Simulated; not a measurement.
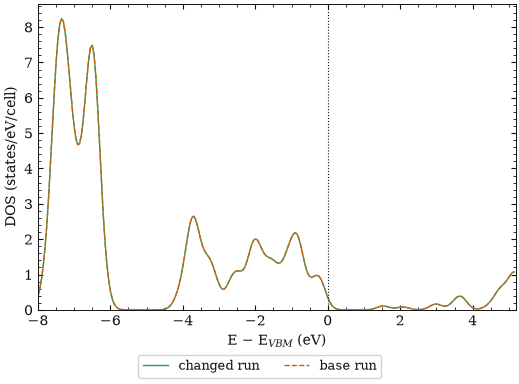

Densities of states of two runs on CdO, space group Fm-3m, 2 atoms in the cell, each from its own valence-band top, built from the levels of each run's k mesh with Gaussians 0.4 eV wide, which blur the band edges.

Base run: DFT with r2SCAN, PAW plane waves, no spin polarisation, 7×7×7 k mesh, 500 eV cutoff.

The second run changes scf.initial_density.chi_scale from the default to 0.3.

What does the change do to the electronic structure?

Almost nothing at this scale: the two curves lie nearly on top of each other. Both runs have a gap of 0.19 eV on their mesh. The free energy is unchanged within 0.1 meV an atom.

Run times: two timed runs behind this (inputs of 2 atoms) took 2.4 s of wall time each, on one thread of Intel Xeon Platinum 8259CL (Skylake/Cascade Lake). The hosts were shared, and the program was a development build.
